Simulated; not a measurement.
**TiC: density, localisation and related maps**

The calculation's input:

```
crystal:
  lattice:
    - [0.0, 2.164, 2.09908]
    - [2.164, 0.0, 2.09908]
    - [2.164, 2.164, 0.0]
  atoms:
    - { symbol: Ti, position: [0.0, 0.0, 0.0] }
    - { symbol: C, position: [0.5, 0.5, 0.5] }
basis:
  ecutwfc: 420
kpoints:
  mp_grid: { grid: [18, 18, 18] }
hamiltonian:
  xc: pbesol
scf:
  occupations: { method: gaussian, width: 0.15 }
output:
  forces: true
  stress: true
  eigenvalues: true
  write_density: true
  write_potential: true
  elf: true
  volumetric_format: npy
```

Launched as:

```sh
dft run input.yaml --threads 1 --pin off --max-ram 2560MiB --backend cpu --events-out ev --progress --plain --runs-dir out
```

Below, planes, directions and counts refer to the conventional cell (a = 3.06 Å, b = 3.06 Å, c = 4.20 Å, α = 90.00°, β = 90.00°, γ = 90.00°).

Space group I4/mmm; changed on purpose from its base cell (strain +0.000 along x and y, -0.030 along z, atoms carried along); computed pressure about 2 GPa in this cell; computed without spin polarisation.

Method: DFT PBEsol, scalar-relativistic, plane waves, PAW.

In a PAW calculation such maps are meaningful between the atoms, not at the nuclei.

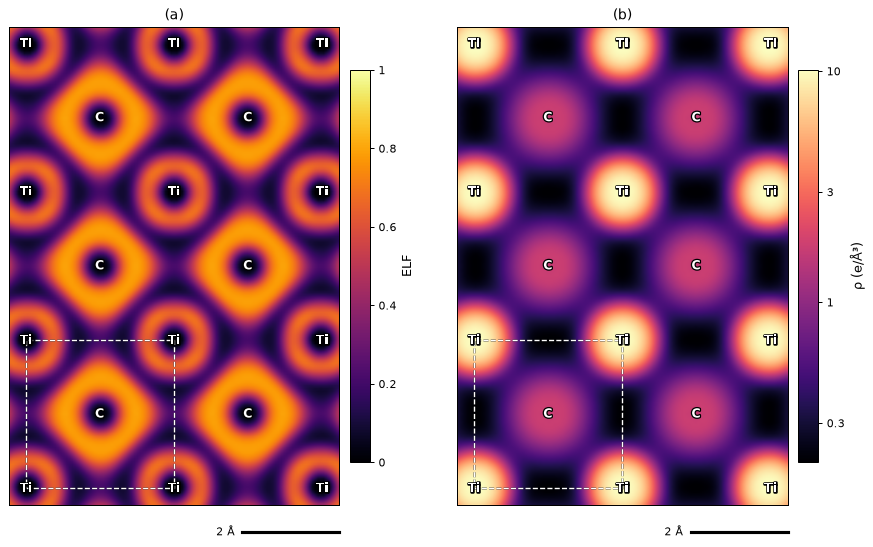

Figure 1. (a) electron localisation function; (b) valence electron density on the (001) plane of the conventional cell.

### Interpret the plot.

- The section cuts through Ti and C sites.
- Ti–C (2.16 Å): ρ at the midpoint is about 0.51 e/Å³; the ELF peaks at about 0.80 in the valence shell of C, 0.7 Å from its nucleus, and is about 0.25 at the midpoint.
- Between the atoms the lowest density in this plane is 0.2 e/Å³.
- The features right at Ti lie inside the PAW spheres, where the map follows smoothed inner orbitals and isn't to be read closely.

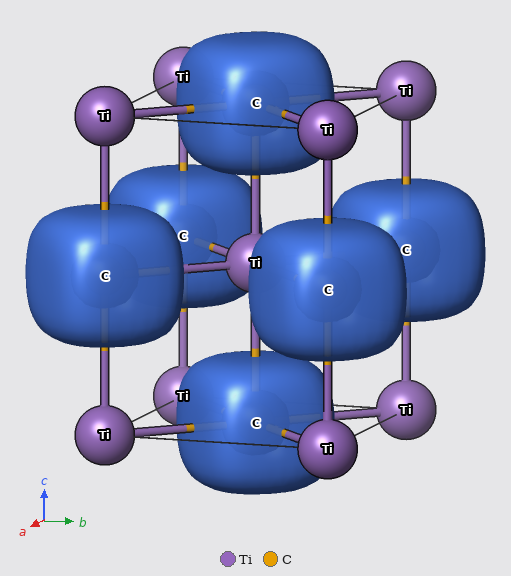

Figure 2. Isosurface of the electron localisation function at 0.6 (blue), seen slightly off an axis. Core shells and regions of very low density are left out. Sticks mark near contacts.

### Describe the localisation domains.

The ELF exceeds this value in two regions wrapped around C (the valence shell of each), counted in one cell of 4 atoms. Any copies at cell faces, edges or corners count once. Along the contacts the grid gives the following. Ti–C (2.10 Å): the ELF peaks at about 0.80 in the valence shell of C, 0.7 Å from its nucleus, and is about 0.30 at the midpoint.

### Metal or insulator at this level of theory?

It has no gap at the Fermi level in this calculation.

Time and hardware: the PBEsol single point behind this (2 atoms in its input) took 3 s (wall time) on one thread of AMD EPYC 9R45 (Zen 5), with a peak memory of 0.47 GiB. The host was shared, so the time is rough. The program was a development build.
